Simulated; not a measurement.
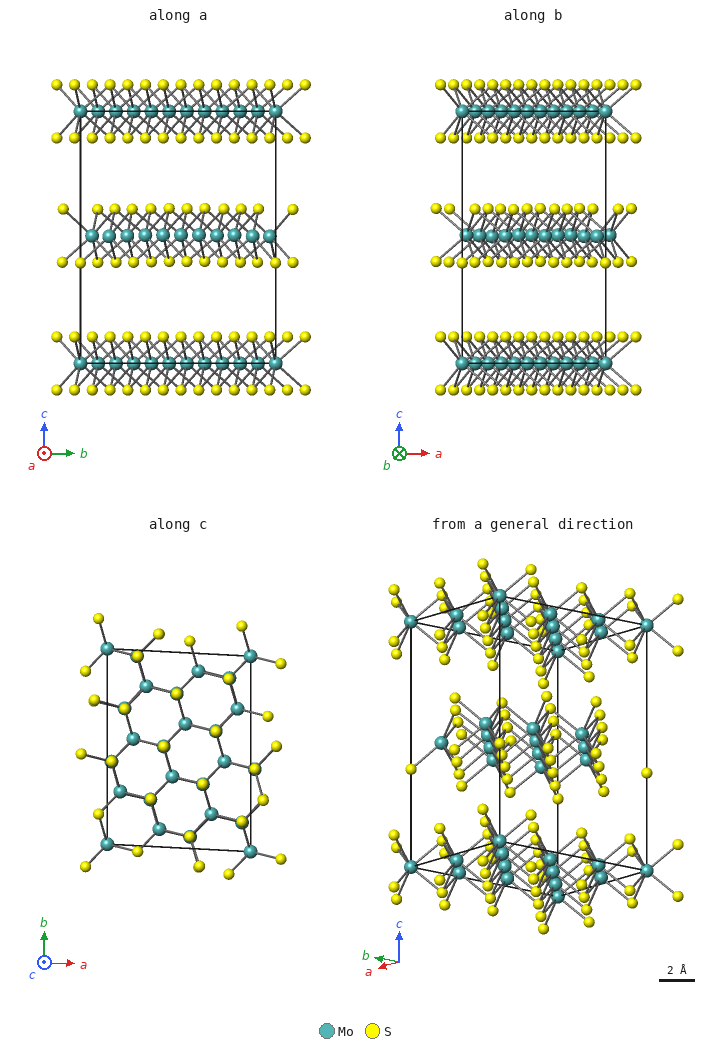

The image is a ball-and-stick drawing of a crystal, viewed along the a axis, along the b axis, along the c axis and from a general direction. Lines trace the edges of the simulation cell. Some neighbours outside the box are added.

The composition is Mo22S43.

> What surrounds each S atom?

Each S has three Mo in a trigonal pyramidal arrangement at about 2.4 to 2.5 Å.

> Does the bonding give isolated units, chains, sheets or a framework?

The contacts within bonding distance build MoS2 and Mo11S21 layers parallel to (001).

The model was built from a structure listed in the Materials Project, repeated into a supercell with a point defect put in. The atoms were relaxed in a fixed cell with DFT PBE, scalar-relativistic, plane waves, PAW.

Time and hardware: the PBE relaxation behind this (65 atoms in its input) took 2.9 min of wall time on 8 threads of Intel Xeon 6975P-C (Granite Rapids), with a peak memory of 8.2 GiB. The host was shared, so the time is rough. The program was a development build.
